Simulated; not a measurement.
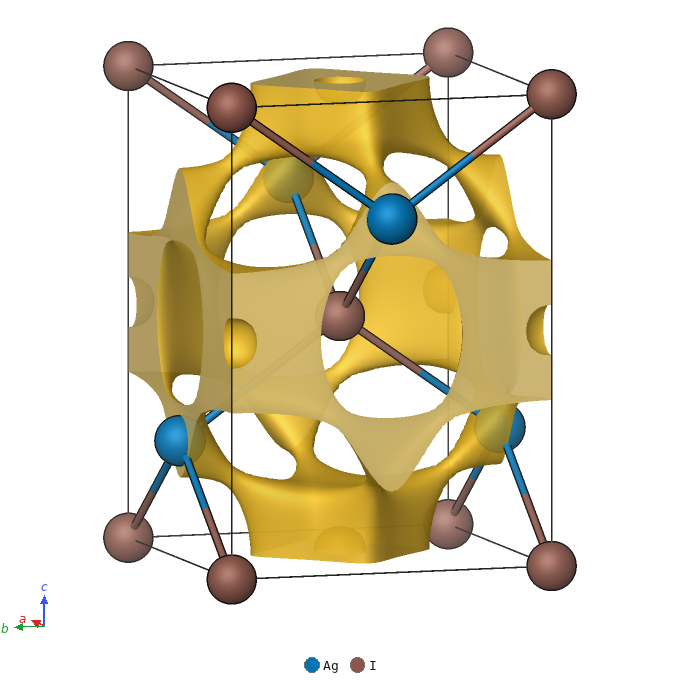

Bond-valence mismatch map for Ag+ in AgI: the yellow surface encloses the points where |V − 1| < 0.4 v.u. (1×1×1 cells, view from a free direction). Pale faces close the region where the drawn box cuts it.

At each point the valence sum V of an Ag+ ion is computed from the anions within 5 Å (s = exp((R0 − d)/b), R0 fitted to published crystal structures with b = 0.37 Å; R0: Ag+–I 2.343 Å). The other Ag+ ions are ignored. This is an empirical screen for pathways, not an energy calculation.

The cell is taken from coordinates from a relaxation (final pressure about 2 GPa) with DFT PBE, scalar-relativistic, plane waves, PAW.

```xyz
4
Lattice="4.5852 0.0000 0.0000 0.0000 4.5852 0.0000 0.0000 0.0000 6.4905" Properties=species:S:1:pos:R:3 pbc="T T T"
Ag    2.2926    0.0000    1.6226
I     0.0000    0.0000    0.0000
Ag    0.0000    2.2926    4.8679
I     2.2926    2.2926    3.2452
```

What pathways for Ag+ does the map suggest at this level (counting the regions that come within 0.6 Å of a Ag site)?

The regions form a three-dimensional network.

At which mismatch do paths open?

From a mismatch of about 0.35 v.u. the regions form a three-dimensional network. These are grid estimates, good to about 0.1 v.u.

What is the valence sum at the Ag sites themselves?

1.14 v.u., against the formal 1.

Cost: the PBE cell relaxation behind this (2 atoms in its input) needed 53 s of wall time on one thread (processor not recorded). The program was a development build.
